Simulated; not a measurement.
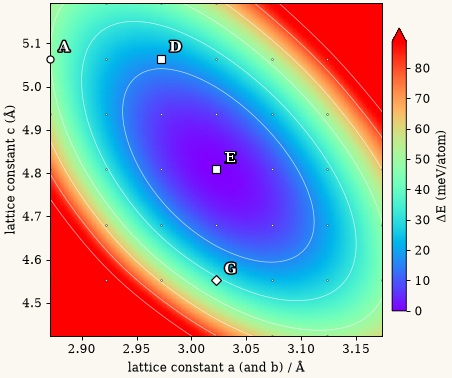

ZrTi (P-6m2, No. 187; 2 atoms in the cell). The energy is mapped over the lattice constants a and c of the conventional cell. First axis: lattice constant a (and b). Second axis: lattice constant c. Nothing is relaxed (symmetry fixes all fractional coordinates). Grid: 7 × 7 points. Points are written as (first, second). All energies are given in meV/atom relative to the lowest grid point. The calculation used DFT LDA, scalar-relativistic, plane waves, PAW. Settings: cutoff 520 eV, k-mesh 18×18×10 in the order of the run's cell vectors, gaussian smearing 0.15 eV, no spin polarisation.

In the figure: a smooth colour map with a few white contour lines, dots at the grid points, one colour for all values above the top of the scale, lettered points. Between grid points the surface is interpolated.

Question: Is E the lowest point of the computed grid?

Answer: Yes. E, at (3.023 Å, 4.808 Å), has the lowest energy of the grid.

Question: What kind of point is each of E, G: minimum, saddle, maximum or slope?

Answer: E: minimum; G: on a slope. (In these two coordinates alone; a stationary point may lie a little off the grid point.)

Question: Rank the lettered points by energy, lowest first.

Answer: E (0 meV/atom), D (19 meV/atom), G (34 meV/atom), A (48 meV/atom).

Cost: the run behind this (2 atoms in its input) took 24 min of wall time on one thread of Arm Neoverse N1. Launch command: `dft run input.yaml --threads 1 --pin off --max-ram 2048MiB --backend cpu --events-out ev --progress --plain --runs-dir out`. The host was shared, and the program was a development build.
